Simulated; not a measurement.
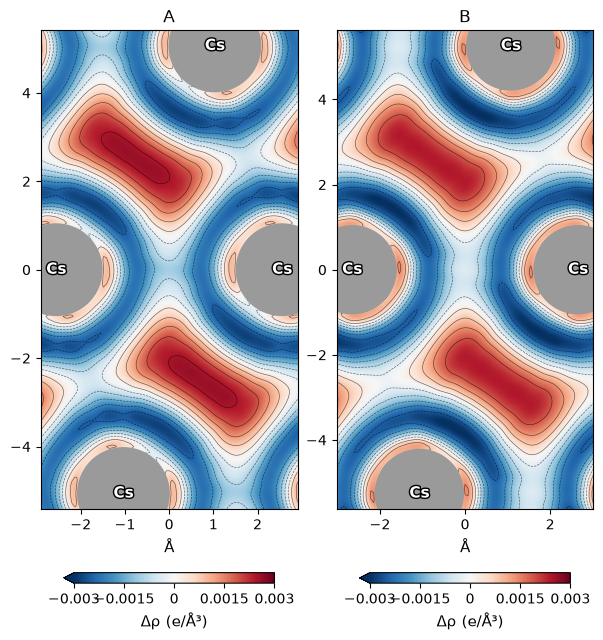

Cs: deformation density on the (11̄0) plane of the conventional cell at two volumes, with the same fractional coordinates and one colour scale. Grey discs cover the cores.

Space group C2/m. This isn't the usual form at ambient conditions. The cell comes from a database of computed structures, not from a measurement.

Computed with an electronic-structure code, DFT r2SCAN, scalar-relativistic, plane waves, PAW.

Question: How do the two volumes compare, and how does the bonding charge respond?

Answer: B is the larger cell: B has 112 % of the volume of A.
- The pressure is 0.1 GPa in A and −0.1 GPa in B.
- The rearranged charge is 0.10 e an atom in A and 0.11 e in B.

Run times: 32 s (base cell) and 35 s (scaled cell), on 1 thread of Intel(R) Xeon(R) Platinum 8259CL CPU @ 2.50GHz (Skylake/Cascade Lake) (shared host).
